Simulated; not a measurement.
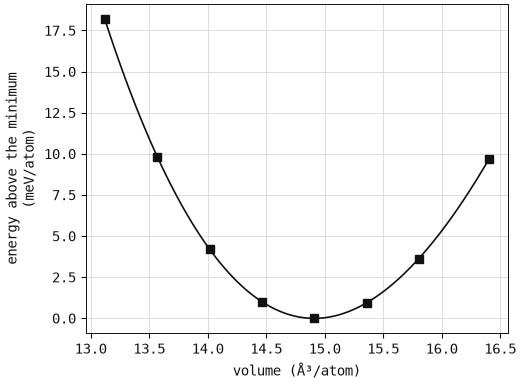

The figure shows the energy above the minimum against volume for SiO₂, space group I-42d (No. 122).

Starting cell:
```yaml
crystal:
  lattice:
    - [-2.47324, 2.47324, 3.65636]
    - [2.47324, -2.47324, 3.65636]
    - [2.47324, 2.47324, -3.65636]
  atoms:
    - { symbol: Si, position: [0.00000, 0.00000, 0.00000] }
    - { symbol: Si, position: [0.75000, 0.25000, 0.50000] }
    - { symbol: O, position: [0.97317, 0.62500, 0.84817] }
    - { symbol: O, position: [0.37500, 0.22317, 0.34817] }
    - { symbol: O, position: [0.77683, 0.12500, 0.15183] }
    - { symbol: O, position: [0.87500, 0.02683, 0.65183] }
```

Calculation: third-order Birch-Murnaghan fit to density functional energies at scaled volumes of the given relaxed cell, shape and atoms relaxed at each volume (as far as symmetry leaves them free); energies count from the fitted minimum; plane waves with PAW datasets, Γ-centred k mesh. Level: r2SCAN, no spin polarisation.

- wave cutoff: 500 eV
- k mesh: 8×8×8
- occupations: Gaussian
- smearing width: 0.02 eV

> What equilibrium volume and bulk modulus follow from the curve?

A third-order Birch–Murnaghan fit gives V0 = 14.91 Å³/atom, B0 = 23.4 GPa.

Wall times with 6 atoms in the input, where recorded: r2SCAN fixed-volume relaxation (7 runs), 1.7 to 2.5 min each; r2SCAN cell relaxation, 3.2 min. They ran on one thread of Arm Neoverse V1 or Intel Xeon Platinum 8259CL (Skylake/Cascade Lake). This isn't a like-for-like benchmark. The hosts were shared with other jobs. The program was a development build.
